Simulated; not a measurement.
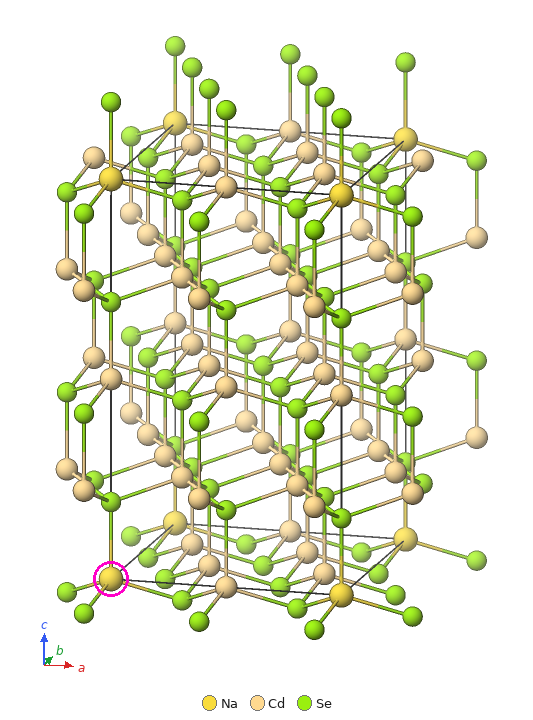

A ball-and-stick picture of a crystal structure, seen slightly off an axis. The lines enclose the cell (the run's own, in a reduced setting); boundary atoms appear with their images. Every bond is drawn to its end, so some atoms lie outside the box.

Bonding distances used: Cd–Se up to 3.29 Å, Na–Se up to 3.29 Å (cut-off distances).

The composition is NaCd₂₃Se₂₄.

**What is the coordination of Cd?**

Each Cd has four Se in a tetrahedral arrangement.

**Identify the circled atom and its coordination.**

It is the only sodium atom in the cell, bonded to four Se in a tetrahedral arrangement.

**What extended units do the bonds make?**

The bonds build a three-dimensional framework.

Source of the structure: a structure as deposited in the Crystallography Open Database, repeated into a supercell with a point defect put in. Earlier steps of the study, as a rule a relaxation of our own, may have changed the cell and positions, so they can lie some per cent off the listed ones. A calculation with the program used it as input.

At this level of theory the run's own cell isn't at rest (force components up to 0.7 eV/Å), so its distances can differ from those at equilibrium, the more so the softer the solid.

Cost: the run behind this (48 atoms in its input) took 6.4 min of wall time on 4 threads of Arm Neoverse V1, with a peak memory of 5.5 GiB. The command was `dft run input.yaml --threads 4 --pin off --max-ram 10240MiB --backend cpu --events-out ev --progress --plain --runs-dir out`. The host was shared, so the time is rough. The program was a development build.
